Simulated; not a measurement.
TiH

```yaml
crystal:
  lattice:
    - [2.95672, 0.00000, 0.00000]
    - [0.00000, 2.95672, 0.00000]
    - [0.00000, 0.00000, 4.44539]
  atoms:
    - { symbol: Ti, position: [0.50000, 0.00000, 0.50000] }
    - { symbol: Ti, position: [0.00000, 0.50000, 0.00000] }
    - { symbol: H, position: [0.00000, 0.00000, 0.25000] }
    - { symbol: H, position: [0.00000, 0.00000, 0.75000] }
```

Space group P4₂/mmc; a structure from a database of computed crystals, not necessarily the ambient phase; changed on purpose from its base cell (strained, and its atoms moved where the space group lets them); computed pressure about 4 GPa in this cell; computed without spin polarisation.

These are results of DFT PBE, scalar-relativistic, plane waves, PAW, not measurements.

The density is the valence pseudo-density of a PAW calculation; it isn't the true density close to the nuclei.

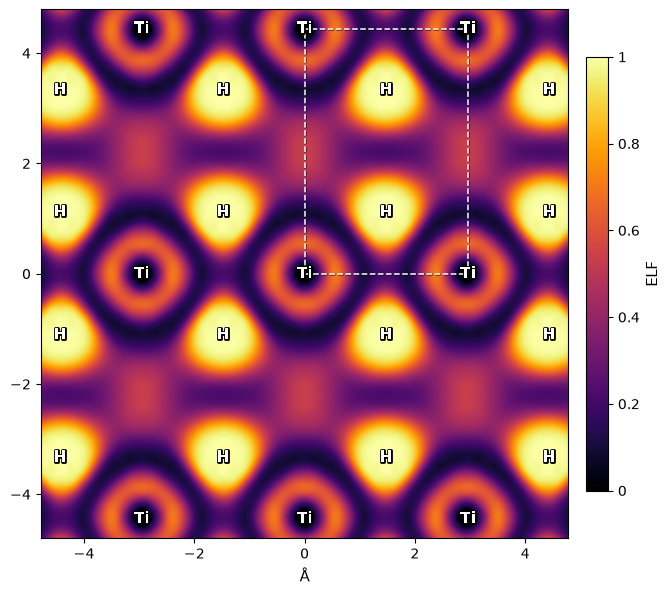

Figure 1. Electron localisation function on the (100) plane of the conventional cell.

**Read the bonding off the picture.**

Atoms in the plane: Ti and H.
Ti–H (1.85 Å): the ELF climbs to about 1 towards the hydrogen.
The features right at Ti lie inside the PAW spheres, where the map follows smoothed inner orbitals and isn't to be read closely.

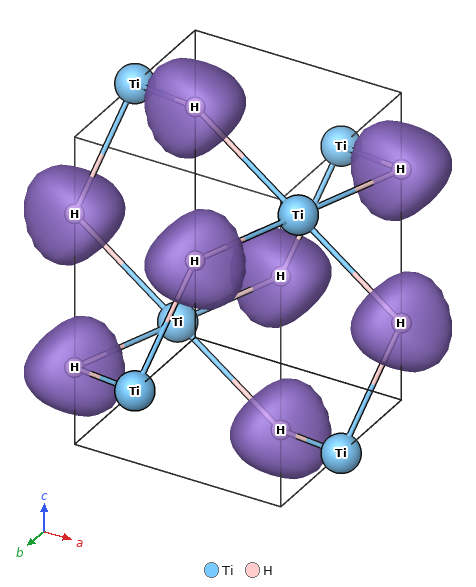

Figure 2. Isosurface of the electron localisation function at 0.75 (purple), seen at an oblique angle. Core shells and regions of very low density are left out. Sticks mark near contacts.

**Where are the electrons localised?**

The surface consists of two regions around hydrogen nuclei, counted in one cell of 4 atoms. Any copies at cell faces, edges or corners count once.

**Does the calculation make it a metal, or give it a gap?**

It has no gap at the Fermi level in this calculation.

Timing: the PBE single point behind this (4 atoms in its input) took 10 s (wall time) on one thread (processor not recorded). Launch command: `dft run input.yaml --threads 1 --pin off --max-ram 1331MiB --backend cpu --events-out ev --progress --plain --runs-dir out`. The program was a development build.
